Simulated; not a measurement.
# CrCuO2 (R-3m): equation of state

How stiff is CrCuO2 in PBEsol, and what volume does it want? The cell is scaled to several volumes.

Program: an electronic-structure code. These are calculated values, not measurements. Logs are shortened: lines on timing, memory, paths and dates and some standing lists are left out, and cuts for length are marked.

### 1 Starting point

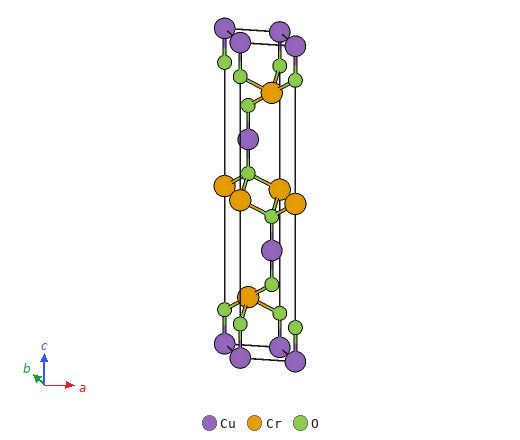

The structure, seen slightly off an axis (copper purple, chromium amber, oxygen green).

### 2 Single point, PBEsol, collinear spin, ferromagnetic start, 10.26 Å³/atom (volume scaled by 0.94)

The input, input.yaml:

```yaml
crystal:
  lattice:
    - [1.4563506678, 0.8408244501, 5.5836408197]
    - [-1.4563506678, 0.8408244501, 5.5836408197]
    - [0.0, -1.6816489002, 5.5836408197]
  atoms:
    - { symbol: Cu, position: [0.0, 0.0, 0.0], spin: 0.6 }
    - { symbol: Cr, position: [0.5, 0.5, 0.5], spin: 3.0 }
    - { symbol: O, position: [0.89208, 0.89208, 0.89208] }
    - { symbol: O, position: [0.10792, 0.10792, 0.10792] }
hamiltonian:
  xc: pbesol
  pseudopotentials: { kind: paw }
magnetization:
  spin_polarized: true
kpoints:
  mp_grid: { grid: [10, 10, 10] }
scf:
  occupations: { method: fermi_dirac, width: 0.05 }
output:
  forces: true
  stress: true
  eigenvalues: true
```

Potentials or basis: built-in PAW.

On the command line:

```
$ dft run input.yaml --threads 2 --pin off --max-ram 5632MiB --backend cpu --events-out ev --progress --plain --runs-dir out
```

The log of the run:

```text
Warning: RAYON_NUM_THREADS=2 ignored (pool sized by the plan → 2); use --threads N
basis.fft_grid_basis auto: the FFT boxes are laid along the combinations [[1, 0, -1], [0, 1, -1], [0, 0, 1]] of the cell's own vectors, 2.913, 2.913 and 5.831 Å long. The dense box has 20×20×40 points. Along the cell's own vectors, as sized, it would have 40×40×40, 4.00 times as many. Of the 12 symmetry operations that the crystal satisfies within crystal.symmetry.tolerance (time reversal apart; of a slab, those that keep its plane) the dense box along the cell's own vectors carries 12, and the one as laid loses 8 of those. basis.fft_grid_basis: typed keeps the cell's own vectors: state it where this run's energies or levels are differenced outside the engine with another run's, or held beside a run that keeps those vectors.
Engine: dft, aarch64-unknown-linux-gnu
Pseudopotentials: kind: paw
Pseudopotential: Cu, paw, valence charge 19, recommended cutoff 420 eV (normal), Cu.paw
Pseudopotential: Cr, paw, valence charge 14, recommended cutoff 420 eV (normal), Cr.paw
Pseudopotential: O, paw, valence charge 6, recommended cutoff 420 eV (normal), O.paw
Functional definition: PBEsol
  exchange = pbesol_x
  correlation = pbesol_c
Crystal: 4 atoms, lattice volume = 41.024 Å³
Basis set: ecut = 420 eV, 793 PW (Γ), FFT grids on a1−a3, a2−a3, a3, exchange–correlation on 40×40×80 points (8 copies of the dense FFT grid, shifted against one another)
Bands: 30, of which v1, the nominal top of the filled ones, is band 23 counted from 1 (22 counted from 0)
Symmetry: 12 space group operations
Space group: R-3m (ITA 166), of the structure as read, at distance tolerance 3.4e-5 Å
Magnetic group: BNS 166.97 (UNI 1327), of the structure as read, at distance tolerance 3.4e-5 Å
k-points: 116 of 1000
Non-local potential: Cu, projectors of the file, l = 0: 3, l = 1: 2, l = 2: 3, l = 3: 1
Non-local potential: Cr, projectors of the file, l = 0: 3, l = 1: 2, l = 2: 3, l = 3: 1
Non-local potential: O, projectors of the file, l = 0: 2, l = 1: 2, l = 2: 1
PAW form: soft (Blöchl's): semilocal exchange-correlation on the pseudo side does not see the compensation charge
PAW frozen core: Cu, regenerated for the run's functional, and the local potential with it (the file was generated under x = pbe(κ = 0.804, μ = 0.2195149727645171), c = pbe(β = 0.06672455060314922))
PAW frozen core: Cr, regenerated for the run's functional, and the local potential with it (the file was generated under x = pbe(κ = 0.804, μ = 0.2195149727645171), c = pbe(β = 0.06672455060314922))
PAW frozen core: O, regenerated for the run's functional, and the local potential with it (the file was generated under x = pbe(κ = 0.804, μ = 0.2195149727645171), c = pbe(β = 0.06672455060314922))
PAW one-centre angular grid: Cu, 590 points (default); XC on 64 Gauss nodes
PAW one-centre angular grid: Cr, 590 points (default); XC on 64 Gauss nodes
PAW one-centre angular grid: O, 110 points (default); XC on 64 Gauss nodes
Initial density: superposition of atomic densities (chi_scale 0.1, normalization cell, long waves kept (reshape's long-wave potential 0.30 eV rms))
Starting moments: Σ|m| = 3.6 μB on 2 of 4 sites
Initial wavefunctions: pseudopotential atomic-orbital guess
Functional: x = pbesol(κ = 0.804, μ = 0.12345679012345678), c = pbesol(β = 0.046)
iter 1 solved again at ethr=2.34e-3 eV; its pass at ethr=3.10e-3 eV (dr2=1.05e0 eV) is discarded
SCF iter   1: F=—  HF=-11060.501702 eV  |F-HF|=—  |Δ(HF+E_count)|=         —  Δρ=4.23e-2 (↑4.23e-2 ↓4.04e-2)  dr2=1.06e0  dr2_m=3.05e-1  M=2.999 μB ∫|m|=3.106 μB  β_m=0.30  ethr=2.34e-3  ⟨swp⟩=1.0  Hψ=32032  notcnv=0
Mixer restart at iter 1: flushing history
preconditioner: auto → none  [insulator: Δε(μ)=0.445 eV  Ē_g=11.805 eV  σ=0.050 eV  W_gap=0.95  n_scr=16 (ndim 8)  ℏωp=31.2 eV  f_vac=0.000  D(μ)=0.02/eV (n_scr^D=0)  ε∞_Penn≈8.0]
SCF iter   2: F=—  HF=-11060.230562 eV  |F-HF|=—  |Δ(HF+E_count)|=   2.71e-1  Δρ=4.22e-2 (↑4.22e-2 ↓2.87e-2)  dr2=4.53e-1  dr2_m=2.25e-1  M=3.000 μB ∫|m|=3.122 μB  β_m=0.36  ethr=2.34e-3  ⟨swp⟩=2.7  Hψ=10798  notcnv=0  defer=14
SCF iter   3: F=—  HF=-11060.213895 eV  |F-HF|=—  |Δ(HF+E_count)|=   1.67e-2  Δρ=2.31e-2 (↑2.31e-2 ↓2.05e-2)  dr2=2.54e-1  dr2_m=8.88e-2  M=3.000 μB ∫|m|=3.089 μB  β_m=0.40  ethr=1.01e-3  ⟨swp⟩=2.0  Hψ=11833  notcnv=0  defer=412
SCF iter   4: F=—  HF=-11060.184553 eV  |F-HF|=—  |Δ(HF+E_count)|=   2.93e-2  Δρ=1.39e-2 (↑1.07e-2 ↓1.39e-2)  dr2=1.27e-1  dr2_m=6.73e-3  M=3.000 μB ∫|m|=3.053 μB  β_m=0.35  ethr=5.65e-4  ⟨swp⟩=2.2  Hψ=12885  notcnv=0  defer=406
SCF iter   5: F=—  HF=-11060.168213 eV  |F-HF|=—  |Δ(HF+E_count)|=   1.63e-2  Δρ=3.14e-3 (↑2.19e-3 ↓3.14e-3)  dr2=1.77e-3  dr2_m=2.08e-3  M=3.000 μB ∫|m|=3.041 μB  β_m=0.48  ethr=2.82e-4  ⟨swp⟩=2.0  Hψ=11607  notcnv=0  defer=417
SCF iter   6: F=—  HF=-11060.168096 eV  |F-HF|=—  |Δ(HF+E_count)|=   1.17e-4  Δρ=1.92e-3 (↑1.52e-3 ↓1.92e-3)  dr2=1.55e-3  dr2_m=6.88e-4  M=3.000 μB ∫|m|=3.034 μB  β_m=0.51  ethr=3.92e-6  ⟨swp⟩=2.0  Hψ=11239  notcnv=0  defer=417
SCF iter   7: F=—  HF=-11060.168053 eV  |F-HF|=—  |Δ(HF+E_count)|=   4.29e-5  Δρ=6.51e-4 (↑5.32e-4 ↓6.51e-4)  dr2=1.27e-5  dr2_m=1.26e-4  M=3.000 μB ∫|m|=3.033 μB  β_m=0.69  ethr=3.45e-6  ⟨swp⟩=2.3  Hψ=9253  notcnv=0  defer=417
SCF iter   8: F=—  HF=-11060.168126 eV  |F-HF|=—  |Δ(HF+E_count)|=   7.34e-5  Δρ=3.39e-4 (↑3.39e-4 ↓1.59e-4)  dr2=5.42e-5  dr2_m=7.63e-6  M=3.000 μB ∫|m|=3.031 μB  β_m=0.74  ethr=2.81e-8  ⟨swp⟩=2.1  Hψ=12208  notcnv=0  defer=417
SCF iter   9: F=—  HF=-11060.167962 eV  |F-HF|=—  |Δ(HF+E_count)|=   1.64e-4  Δρ=3.23e-5 (↑3.23e-5 ↓2.14e-5)  dr2=3.39e-7  dr2_m=2.37e-7  M=3.000 μB ∫|m|=3.031 μB  β_m=0.82  ethr=2.81e-8  ⟨swp⟩=2.0  Hψ=10722  notcnv=0  defer=417
SCF iter  10: F=—  HF=-11060.167962 eV  |F-HF|=—  |Δ(HF+E_count)|=   4.69e-8  Δρ=1.39e-5 (↑1.39e-5 ↓6.61e-6)  dr2=8.96e-8  dr2_m=1.44e-8  M=3.000 μB ∫|m|=3.031 μB  β_m=0.79  ethr=7.54e-10  ⟨swp⟩=2.0  Hψ=10840  notcnv=0  defer=417
SCF iter  11: F=-11060.167962 eV  HF=-11060.167962 eV  |F-HF|=3.57e-8  |Δ(HF+E_count)|=   2.42e-8  Δρ=4.40e-6 (↑4.40e-6 ↓4.01e-6)  dr2=3.87e-8  dr2_m=9.33e-10  M=3.000 μB ∫|m|=3.031 μB  ethr=1.99e-10  ⟨swp⟩=6.2  Hψ=25203  notcnv=0
SCF 1 converged in 11 iterations: F = -11060.167962 eV  dr2 = 3.87e-8
SCF converged after 11 iterations
Magnetization: 3.0000 μB (24.0000 up, 21.0000 down)
Absolute magnetization: 3.0342 μB (∫|ρ↑−ρ↓|, with the PAW one-centre terms)
Spin contamination: 0.0194 ħ² per cell (⟨S²⟩ above its minimum at these occupations)
Per-site moments (μB) at R_I (Å): [(0.016310216834677947, 0.7457008151117539), (2.333418372985731, 0.8037209528881399), (0.016262066901495568, 0.7457008151117539), (0.016262066901495505, 0.7457008151117549)]
Free energy (F): -11060.167962 eV
Harris-Foulkes:  -11060.167962 eV  (|F-HF|=3.57e-8)
Internal energy: -11060.167951 eV  (E = F + TS)
E sigma→0 (E₀):  -11060.167956 eV
Entropy (-TS):   -0.000011 eV (-0.003 meV/atom)
Fermi energy:    13.439430 eV
--- Per-component energies (eV) ---
  E_band       = -631.267975
  E_kinetic    = 993.436846
  E_local      = -6725.852885  (includes V_loc(G=0)·N_el)
  E_nonlocal   = 575.686782
  E_hartree    = 2883.945885
  E_xc         = -371.620104
  E_vxc        = -477.752674  (∫ρ·V_xc dr)
  E_paw        = -3102.319421  (= ΣΔE_a)
  E_vpaw       = -764.687262  (= ΣTr[D̂ρ^β])
  E_aug_tail   = 0.005774  (compensation charges beyond the density's cutoff)
  E_ewald      = -5313.887605
  E_core_change = 0.436778  (= ΣΔE_core)
  E_smearing   = -0.000011  (= −TS)
  E_closure    = 0.000000  (closes the sum)
  Σ components = -11060.167962   (vs F -11060.167962, Δ=0.00e0)
--- Forces (eV/Å), atoms counted from 1 ---
  atom   1  Cu     0.00000000     0.00000000     0.00000000
  atom   2  Cr     0.00000000     0.00000000    -0.00000000
  atom   3  O     -0.00000000    -0.00000000     0.13336780
  atom   4  O      0.00000000     0.00000000    -0.13336780
  max |Σ_I F_I| component: 1.93e-28 eV/Å
--- Stress (GPa, compression-positive) ---
        8.299510      -0.000000       0.000000
       -0.000000       8.299510      -0.000000
        0.000000       0.000000      10.397190
  P = ⅓ Tr σ = 8.9987 GPa (89.987 kbar)
--- Band table (eV; the first three rows and the last of 232) ---
  k-point 0 ↑: bands = ["-99.0799", "-59.7761", "-56.8229", "-56.5128", "-56.5128", "-31.2593", "-31.1772", "-31.1772", "-7.9490", "-6.2254", "3.9202", "6.5184", "6.5184", "8.4423", "8.4690", "9.7695", "9.7695", "10.4928", "10.4928", "10.7734", "10.7734", "11.7576", "11.7576", "12.1569", "15.2159", "16.0242", "16.0242", "19.4387", "21.7857", "25.4061"]
  k-point 1 ↑: bands = ["-99.0798", "-59.7733", "-56.8227", "-56.5143", "-56.5132", "-31.2549", "-31.2014", "-31.1824", "-7.8345", "-6.2414", "4.0751", "6.2446", "6.5956", "8.3594", "8.7068", "9.4427", "9.4730", "10.4732", "10.5676", "10.7550", "10.7901", "11.8926", "12.0067", "12.2020", "15.3272", "15.7486", "15.9570", "19.9248", "22.0230", "25.7042"]
  k-point 2 ↑: bands = ["-99.0795", "-59.7661", "-56.8223", "-56.5183", "-56.5142", "-31.2647", "-31.2427", "-31.1960", "-7.5241", "-6.2856", "4.4963", "5.8172", "6.7948", "7.6017", "8.9043", "8.9313", "9.4426", "10.4401", "10.7335", "10.7746", "10.8516", "12.0152", "12.3750", "12.4177", "15.1861", "15.6692", "15.8158", "20.9329", "22.5638", "25.0114"]
  k-point 115 ↓: bands = ["-99.0642", "-56.8794", "-56.7986", "-56.5001", "-56.5001", "-28.3809", "-28.3527", "-28.3527", "-7.6376", "-6.3858", "5.5902", "6.6099", "7.2200", "7.2200", "8.6527", "9.0950", "9.0950", "10.5311", "10.5311", "11.6543", "11.6543", "14.6174", "14.6174", "15.5591", "16.2551", "17.1944", "17.1944", "18.7106", "22.1537", "26.8366"]
```

Run time: 12 s. Hardware: 2 threads of Arm Neoverse V1, shared host; peak memory 0.5 GiB.

Results:

```
Free energy            : -11060.1680 eV
Pressure               : 9.0 GPa
Largest force          : 0.133 eV/Å
Band gap on the k mesh : 0.75 eV, indirect (least direct gap 1.05 eV)
Net moment             : 3.00 μB per cell
Absolute moment        : 3.03 μB per cell
Site moments           : Cu +0.02; Cr +2.33; O +0.02 μB
```

Caveat: the pressure holds a Pulay correction of +0.7 GPa for the finite cutoff; only a ferromagnetic start was run, and an antiferromagnetic order may lie lower in energy; the PAW data sets come from PBE, with cores solved anew for the run's functional, which leaves a small shift of forces and pressure.

### 3 Single point, PBEsol, collinear spin, ferromagnetic start, 10.47 Å³/atom (volume scaled by 0.96)

Changes to input.yaml since step 2:

```diff
@@ -2,5 +2,5 @@
   lattice:
-    - [1.4563506678, 0.8408244501, 5.5836408197]
-    - [-1.4563506678, 0.8408244501, 5.5836408197]
-    - [0.0, -1.6816489002, 5.5836408197]
+    - [1.4666069964, 0.8467459441, 5.6229635295]
+    - [-1.4666069964, 0.8467459441, 5.6229635295]
+    - [0.0, -1.6934918883, 5.6229635295]
   atoms:
```

Potentials or basis: built-in PAW.

On the command line:

```
$ dft run input.yaml --threads 2 --pin off --max-ram 5632MiB --backend cpu --events-out ev --progress --plain --runs-dir out
```

Wall time 13 s (2 threads of Arm Neoverse V1, shared host); peak memory 0.5 GiB.

Results (log left out):

| Property | Result |
| --- | --- |
| Free energy | -11060.2039 eV |
| Pressure | 4.3 GPa |
| Largest force | 0.063 eV/Å |
| Band gap on the k mesh | 0.83 eV, indirect (least direct gap 1.14 eV) |
| Net moment | 3.00 μB per cell |
| Absolute moment | 3.04 μB per cell |
| Site moments | Cu +0.01; Cr +2.35; O +0.01 μB |

Caveat: the pressure holds a Pulay correction of +0.7 GPa for the finite cutoff; only a ferromagnetic start was run, and an antiferromagnetic order may lie lower in energy; the PAW data sets come from PBE, with cores solved anew for the run's functional, which leaves a small shift of forces and pressure.

[end of part 1 of 2]
